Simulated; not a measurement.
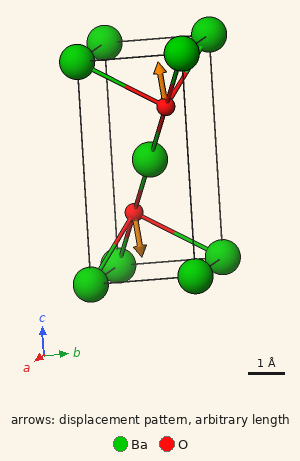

One vibrational mode of solid BaO at the zone centre of a doubled cell. Displacements are drawn as orange arrows; their common scale and sign are arbitrary. The picture is a ball-and-stick view of the cell of the calculation, seen slightly off an axis.

Method: DFT PBE, scalar-relativistic, plane waves, PAW.

Input file:
```yaml
crystal:
  lattice:
    - [0.0, -2.7866632409, -2.7866632409]
    - [-2.7866632409, 0.0, -2.7866632409]
    - [2.7866632409, 2.7866632409, -5.5733264819]
  atoms:
    - { symbol: Ba, position: [0.0, 0.0, 0.0] }
    - { symbol: Ba, position: [0.5, 0.5, 0.5] }
    - { symbol: O, position: [0.75, 0.75, 0.75] }
    - { symbol: O, position: [0.25, 0.25, 0.25] }
basis:
  ecutwfc: 420
kpoints:
  mp_grid: { grid: [12, 12, 8] }
hamiltonian:
  xc: pbe
scf:
  occupations: { method: gaussian, width: 0.05 }
output:
  eigenvalues: true
phonons:
  method: fd
  supercell: [1, 1, 1]
  amplitude: 0.02
  eigenvectors: true
  dielectric: false
```

Launched with:
```bash
dft run input.yaml --threads 2 --pin off --max-ram 5120MiB --backend cpu --events-out ev --progress --plain --runs-dir out
```

Frequencies are those without the non-analytic (LO–TO) term.

> Describe the mode and give its frequency.

This is a non-degenerate mode at 368 cm⁻¹, the highest level (the three translations aside). The Ba atoms stay at rest; all motion is along [1 1 −3] of the drawn cell; atoms of one kind move against one another, with no net shift of their sublattice. It changes sign from one half of the doubled cell to the other: it belongs to the zone boundary, q = (0, 0, 1/2) in the reciprocal vectors of the undoubled cell.

The PBE phonon run behind this took 2.2 min of wall time on 2 threads of Intel Xeon Platinum 8488C (Sapphire Rapids), with a peak memory of 1.3 GiB. The host was shared, and the program was a development build.
